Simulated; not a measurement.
**A point defect in InP: densities and their changes**

Supercell: a = 12.43 Å, b = 12.43 Å, c = 12.43 Å, α = 60.00°, β = 60.00°, γ = 60.00°.

These are results of an electronic-structure code, DFT PBE, scalar-relativistic, plane waves, PAW, not measurements.

Core electrons are frozen (PAW), so the maps are meaningful between the atoms, not at the nuclei.

## 1. The defect

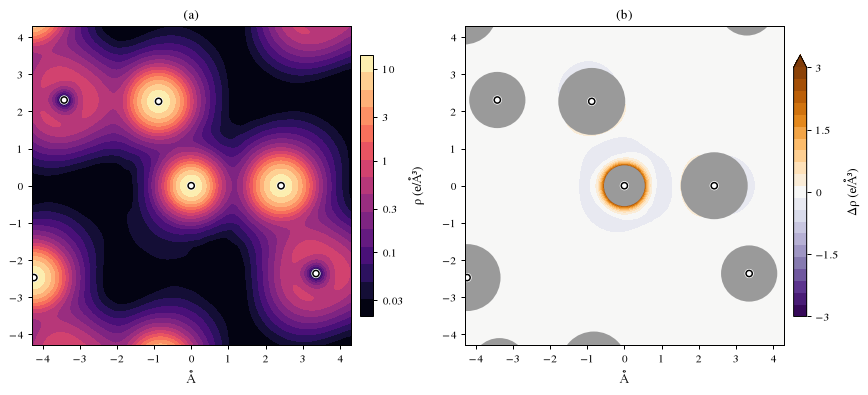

A point defect in InP, in a 54-site supercell (relaxed): (a) valence pseudo-density and (b) its difference from the perfect crystal, on a plane through the defect site (centre) and two of its neighbours; periodic copies of the defect may show near the edges. Circles mark nuclei; grey discs cover the cores in (b).

Host space group F-43m; k mesh 1×1×1 (Γ alone, too coarse to place levels well against the band edges), Gaussian smearing of 0.05 eV; spin-polarised. The defect started at one place with small seeded moments; other sites and spin states weren't tried.

> Which defect is it: F on a phosphorus site, interstitial Li or a phosphorus vacancy?

F on a phosphorus site: the site holds an atom whose density differs from that of its host twins. Counted by group (filled d shells left out), the cell holds 2 valence electrons more than the perfect one, and no moment.

## 2. States near the Fermi level

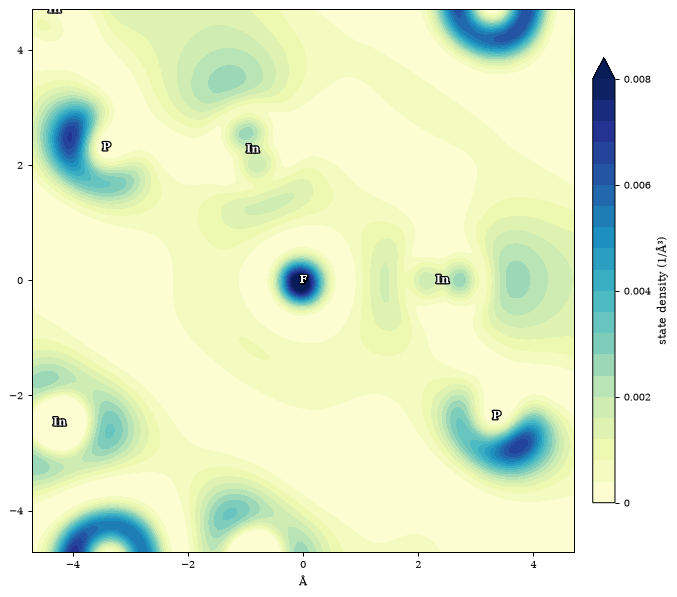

*F on a phosphorus site in InP (54-site supercell, relaxed). Density of the Kohn–Sham states between +0.49 and +0.55 eV from the Fermi level (set midway between the highest filled and lowest empty level), scaled to one electron: a map on a plane through the defect site (centre) and two of its neighbours; periodic copies of the defect may show near the edges.*

> Describe this state.

The summed density of these states is spread over much of the cell: under 10 % lies on the five atoms within 2.5 Å of the site, out of 54.
- Shares are sums over atomic cells sized by the Bader volumes.
- Projected on a minimal set of atomic orbitals, a measure other than the cells, its character is In 5s (45 %), P 3s (35 %) and In 5p (15 %).
- The window holds 2 spin-orbitals, empty.
- The perfect supercell's gap on this k mesh is 0.7 eV (semilocal functionals narrow gaps, and a coarse mesh can miss the band edges).

## 3. Another window

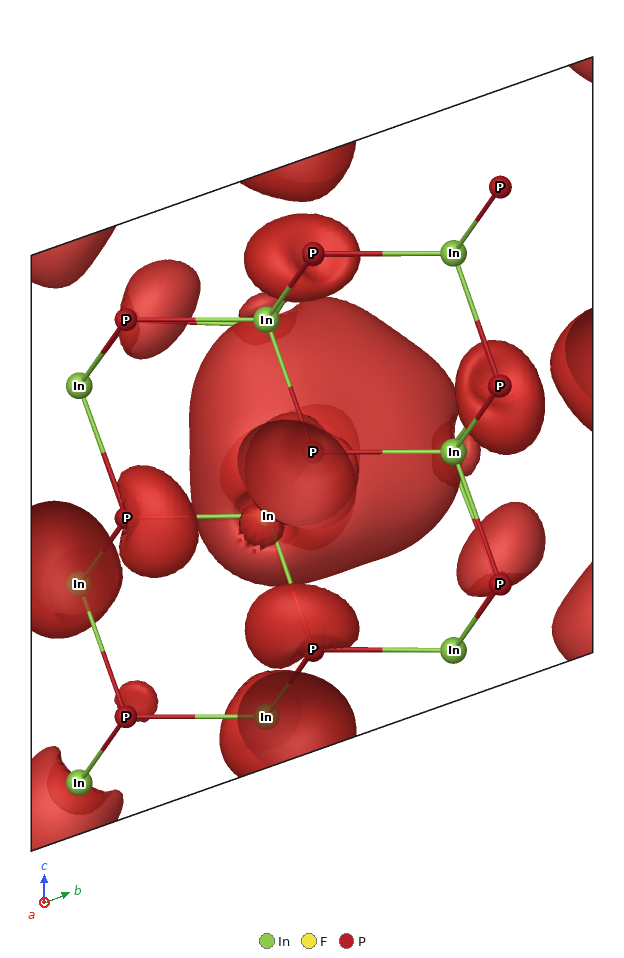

F on a phosphorus site in InP (54-site supercell, relaxed). Density of the Kohn–Sham states between −0.90 and −0.84 eV from the Fermi level (set midway between the highest filled and lowest empty level), scaled to one electron: red surface at 0.002 1/Å³, in the supercell (defect at the centre) seen along the a axis.

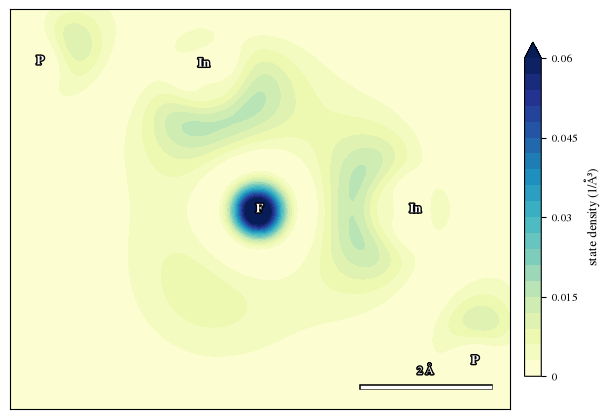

Also shown: a map on a plane through the defect site (centre) and two of its neighbours; periodic copies of the defect may show near the edges.

> Describe this state.

The summed density of these states is partly localised: about 60 % of it stands above the even share that like atoms far from the site hold, and about 45 % lies on the five atoms within 2.5 Å of the site, out of 54. The largest shares are on four In atoms 2.5 Å from the site (35 % together) and the F atom at the site (10 %). Shares are sums over atomic cells sized by the Bader volumes. Semilocal functionals tend to spread such a state over equivalent atoms; it may sit on fewer of them in truth. Projected on a minimal set of atomic orbitals, a measure other than the cells, its character is In 5p (40 %), In 5s (35 %) and P 3s (15 %). The window holds 2 spin-orbitals, filled. The perfect supercell's gap on this k mesh is 0.7 eV (semilocal functionals narrow gaps, and a coarse mesh can miss the band edges).

## 4. Changing the charge

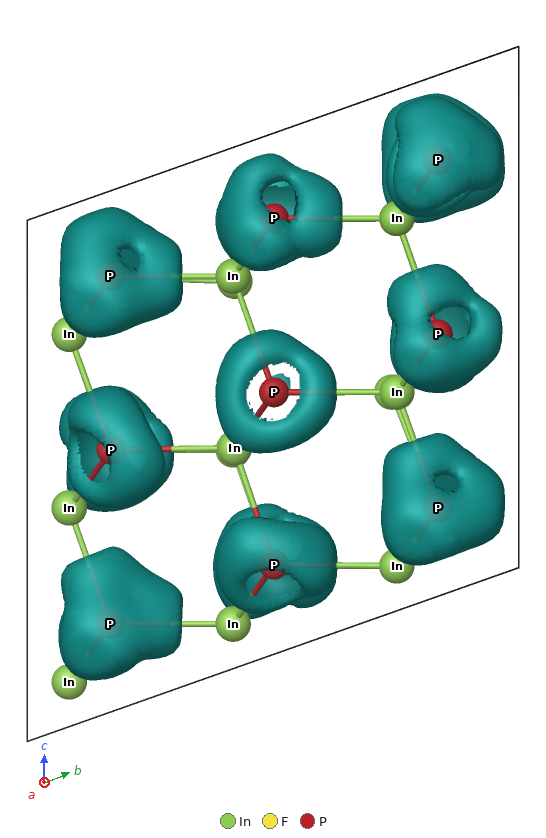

F on a phosphorus site in InP (54-site supercell, charge +1 at the neutral defect's positions). Change of density from the neutral defect, for each electron removed, positive where density is lost: teal surfaces at +0.0015, none at −0.0015 1/Å³, in the supercell (defect at the centre) seen along the a axis (the regions close to the nuclei are left out). Cores are masked to 0.9 Å (In), 0.6 Å (F) and 0.8 Å (P).

Host space group F-43m; k mesh 1×1×1 (Γ alone, too coarse to place levels well against the band edges), Gaussian smearing of 0.05 eV; spin-polarised; the charge is compensated by a uniform background, with no correction for the cell's size. The defect started at one place with small seeded moments; other sites and spin states weren't tried.

> Where does the charge come from or go?

The map is the change of the whole density, so it holds the host's screening as well as the carrier: under 10 % of it stands above the even share that like atoms far from the site hold, and under 10 % lies on the five atoms within 2.5 Å of the site, out of 54.
- Shares are sums over atomic cells sized by the Bader volumes.
- Neither charge state keeps a moment in this calculation; in the one with an odd electron count both spins share partly filled bands, which isn't shown to be the ground state.
- The charged cell has no gap at its Fermi level and the moment changes by less than the charge: the charge is exchanged largely with partly filled bands or levels, so in this small cell it isn't a clean charge state of the defect, whatever the isolated defect does.

Time and hardware: 5 timed runs behind this (inputs of 54 atoms) needed 8.9 s to 3.1 min of wall time each (median 91 s), on 8 threads of Arm Neoverse N1. Launch command: `dft run input.yaml --threads 8 --pin off --max-ram 16384MiB --backend cpu --events-out ev --progress --plain --runs-dir out`. The machines were shared, and the program was a development build.
